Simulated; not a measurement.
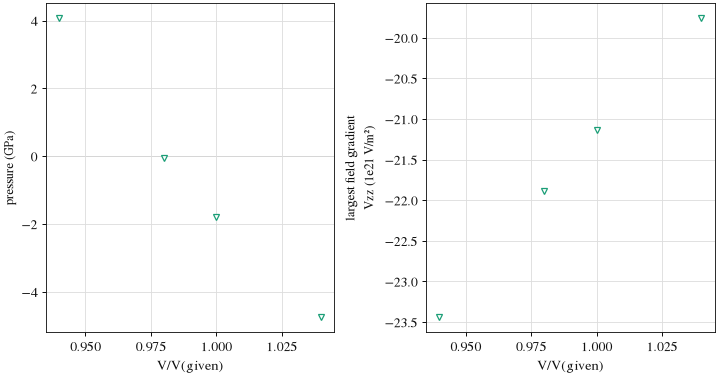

Plotted: pressure and largest field gradient Vzz against V/V(given) for PbO, space group P4/nmm (No. 129).

Cell as given: a = 3.974 Å, b = 3.974 Å, c = 5.022 Å, α = 90.00°, β = 90.00°, γ = 90.00°; 4 atoms.

How it was computed, with an electronic-structure code: periodic Kohn-Sham DFT of a crystal at fixed atoms, scaled to the stated factor times the given cell; pressure positive in compression. Level: LDA, no spin-orbit coupling.

method all-electron PAW; relativity scalar; k mesh 7×7×6; occupations Fermi–Dirac; smearing width 0.03 eV; nucleus Gaussian.

V(given) is 19.83 Å³/atom.

The point at V/V(given) 1.01 is left out of the plot. What does the calculation give there?

```tsv
V/V(given)	pressure (GPa)	largest field gradient Vzz (1e21 V/m²)
1.01	-2.603	-20.774
```

Keep in mind: field gradient without spin-orbit coupling on heavy atoms; no spin-orbit coupling on heavy atoms; the atomic fractions, and in a volume scan the shape, are frozen while scaling, which makes layered, chain and framework solids too stiff.

Time and hardware: 5 timed runs behind this (inputs of 4 atoms) needed 13 to 28 s of wall time each (median 14 s), on one thread of Arm Neoverse V2. The hosts were shared with other jobs. The program was a development build.
